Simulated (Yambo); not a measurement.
System: rocksalt KCl, space group Fm-3m (No. 225), 2 atoms in the primitive cell; cubic a = 6.293 Å. Starting point: PBEsol, PseudoDojo 0.4.1 SR PBEsol standard, no spin polarisation, no spin-orbit coupling, 6×6×6 k mesh, 1007 eV cutoff, fixed occupations (Yambo). Many-body step: HF with cutoff of exchange and Vxc 74 Ry.

In PBEsol the smallest gap over these k points is 5.03 eV, with direct gaps of 5.03 eV at Γ, 6.63 eV at X and 7.75 eV at L.

### What does HF give?

Over the k points that were corrected, the smallest gap goes from 5.03 eV in PBEsol (direct at Γ) to 13.46 eV in HF (direct at Γ), a change of +8.43 eV (+168 %). Counted from the valence top, the lowest empty level moves by +8.43 eV at Γ, +8.79 eV at X and +8.54 eV at L; over the 16 points that were corrected the shifts run from +8.43 to +8.99 eV: a spread of 0.56 eV on a mean of 8.73 eV, so one scissor shift describes this level well. Only two empty levels a point were corrected, so a higher one could drop under them. The top filled level also moves against the valence top, by −0.10 eV at (0.17, −0.50, −0.33).

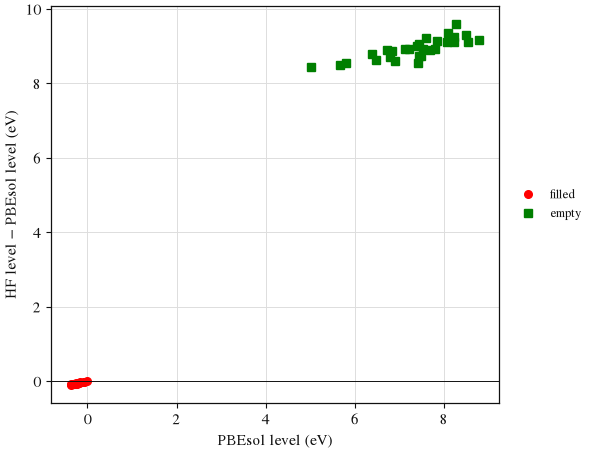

Change of each level from PBEsol to HF against its PBEsol energy, both sets counted from their own valence top.

```
k point  PBEsol direct gap (eV)  HF direct gap (eV)
      Γ                    5.03               13.46
      X                    6.63               15.50
      L                    7.75               16.35
```

Hartree-Fock has no screening and overstates gaps by far.

Timing: a run of the Yambo calculation behind this (2 atoms in its input) took 27 s of wall time on one thread of Arm Neoverse V2. The host was shared, so the time is rough. The ground-state run before it isn't counted.
